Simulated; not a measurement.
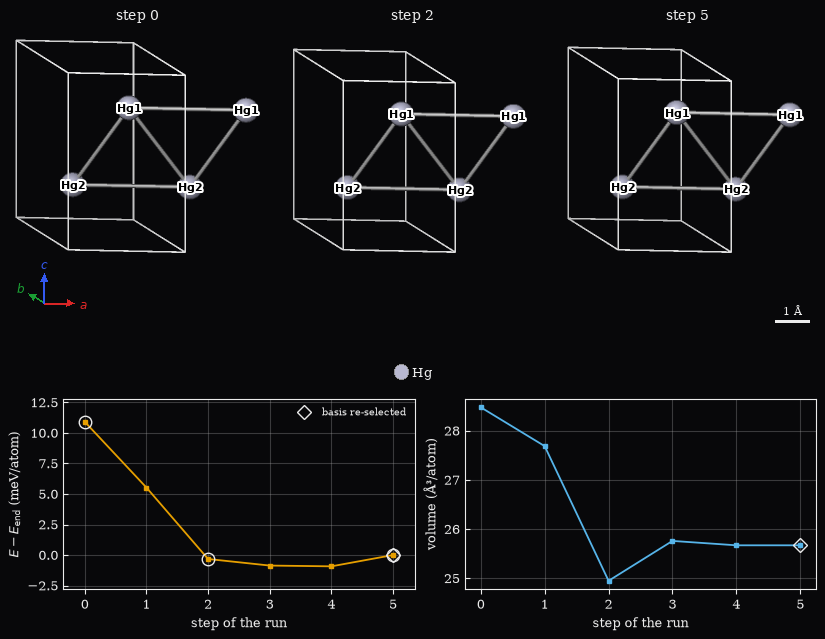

Frames of a relaxation of solid Hg (set up in P6_3/mmc), marked on the history of the run. A ball-and-stick model of the cell of the calculation, repeated 2 × 1 × 1 with one cell outlined, seen from a free direction.

Method: DFT PBE+D3(BJ), scalar-relativistic, plane waves, PAW.

The input:
```yaml
crystal:
  lattice:
    - [3.4618096384, 0.0, 0.0]
    - [-1.7309048192, 2.9980150899, 0.0]
    - [0.0, 0.0, 5.48754828]
  atoms:
    - { symbol: Hg, position: [0.66666667, 0.33333333, 0.75] }
    - { symbol: Hg, position: [0.33333333, 0.66666667, 0.25] }
basis:
  ecutwfc: 420
kpoints:
  mp_grid: { grid: [12, 12, 8] }
hamiltonian:
  xc: pbe
  dispersion: d3bj
scf:
  occupations: { method: gaussian, width: 0.1 }
output:
  forces: true
  stress: true
  eigenvalues: true
relax:
  adjacent_minimum: "off"
  f_tol: 0.005
  max_steps: 80
  cell: { stress_tol: 0.05 }
```

Run as
```bash
dft run input.yaml --threads 1 --pin off --max-ram 2560MiB --backend cpu --events-out ev --progress --plain --runs-dir out
```

Question: Describe the path.

Answer: The atoms keep their places relative to the cell (all moves are under 0.005 Å). Cell: a = b 3.462 → 3.343 Å (−3.4 %), c 5.488 → 5.306 Å (−3.3 %). Volume −9.9 %. Among the contacts that change: Hg1–Hg1 3.462 → 3.343 Å, Hg1–Hg2 3.395 → 3.281 Å. The space group stays P6_3/mmc (No. 194). After 4 accepted moves (5 points after the start) the energy has fallen by 10.9 meV per atom. All forces vanish by symmetry, so only the cell relaxes. The pressure goes from −1.15 to −0.02 GPa. At 1 point the geometry stayed and the basis and grid were re-selected for the new cell (energy shift of 0.9 meV per atom at most each time). Energy changes below include the shifts from bases selected anew. From step 0 to 2: volume −12.4 %, energy −11.2 meV per atom. From step 2 to 5: volume +2.9 %, energy +0.3 meV per atom.

Run time: a run of the PBE+D3(BJ) cell relaxation behind this (2 atoms in its input) needed 53 s (wall time) on one thread of Arm Neoverse V1. The host was shared with other jobs. The program was a development build.
